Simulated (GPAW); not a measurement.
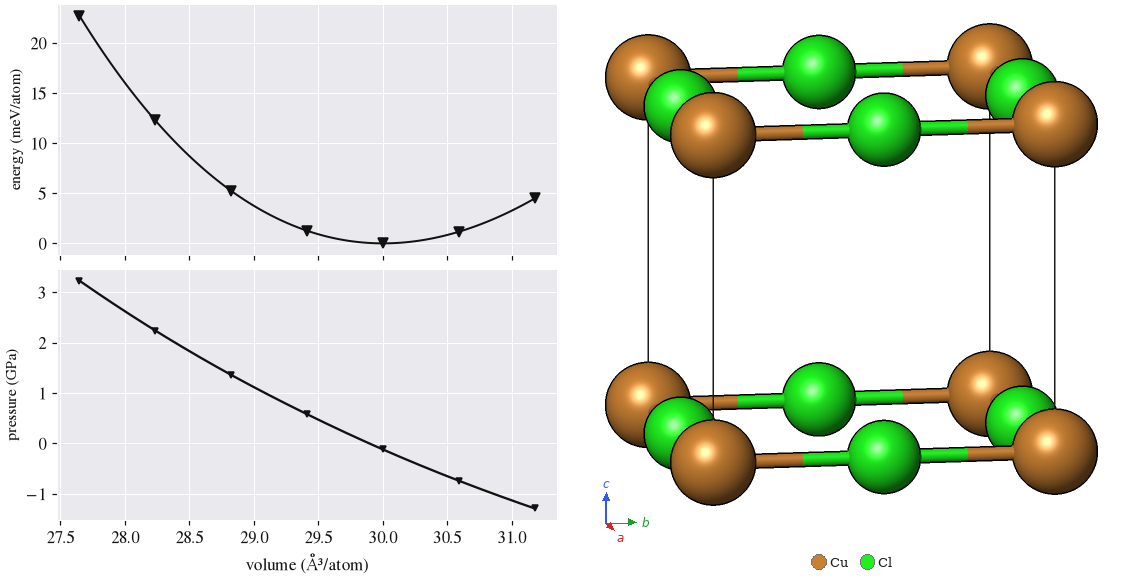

The picture above shows the energy and pressure against volume for CuCl₂, space group P4/mmm (No. 123). The conventional cell is drawn beside the plot.

Cell as given: a = 4.521 Å, b = 4.521 Å, c = 4.318 Å, α = 90.00°, β = 90.00°, γ = 90.00°; 3 atoms.

Calculation (GPAW 26.7.0): PAW DFT in plane waves, on a grid or in atomic orbitals, no spin polarisation; energies at scaled volumes of the given cell, shape and fractions fixed, counted from the fit's minimum, third-order Birch-Murnaghan fit. Level: PBE.

- k mesh: 6×6×6
- occupations: Fermi–Dirac
- smearing width: 0.05 eV
- potentials: GPAW PAW data sets (gpaw data 1.2.1)
- wave cutoff: 600 eV
- program settings: basis pw

**How stiff is the solid, and where is its volume at rest?**

A third-order Birch–Murnaghan fit gives V0 = 30.00 Å³/atom, B0 = 33.6 GPa and B′ = 4.9.

**Read off the course of the pressure.**

It falls from 3.23 GPa at volume 27.65 Å³/atom to −1.29 GPa at 31.18 Å³/atom, and changes sign near 29.90 Å³/atom.

Limits of the calculation: the atomic fractions, and in a volume scan the shape, are frozen while scaling, which makes layered, chain and framework solids too stiff.

Timing: the PBE equation of state behind this (3 atoms in its input) needed 5.6 min on one thread of AMD EPYC 7B13 (Zen 3). The host was shared, so the time is rough.
